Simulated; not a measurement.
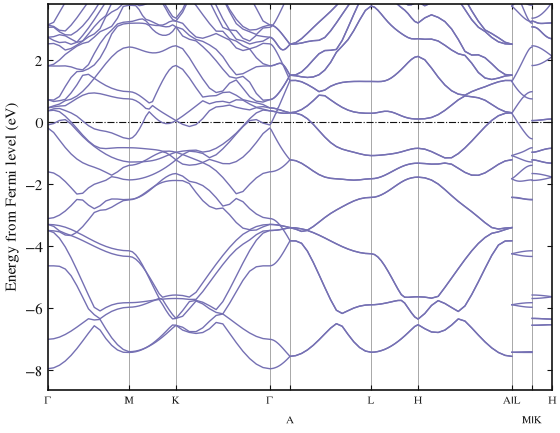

What does this figure show?

Band structure of Hf2S, space group P6_3/mmc, 6 atoms in the cell (a = 3.374 Å, c = 11.717 Å (hexagonal axes)). PBEsol, built-in PAW, no spin polarisation, no spin-orbit coupling, 9×9×3 k mesh, 420 eV cutoff, Fermi-Dirac smearing of 0.05 eV. Energies are counted from the Fermi level.

A metal: 3 bands cross the Fermi level along this path. The last band that the electron count would fill rises to 0.39 eV above the Fermi level between K and Γ, leaving holes there, and the next band dips to 0.53 eV below it at M, holding electrons: an overlap of 0.93 eV. At M the nearest levels lie 0.53 eV below and 0.75 eV above the Fermi level.

Spin-orbit coupling is left out, which matters for Hf. The PAW data sets were made with another functional. The cell comes from a database of computed structures, and whether it is the stable form of this composition wasn't checked.

Time and hardware: a run of the PBEsol band structure behind this (6 atoms in its input) took 39 s on one thread of Intel Xeon at 2.3 GHz, with a peak memory of 0.74 GiB. The host was shared, so the time is rough. The program was a development build.
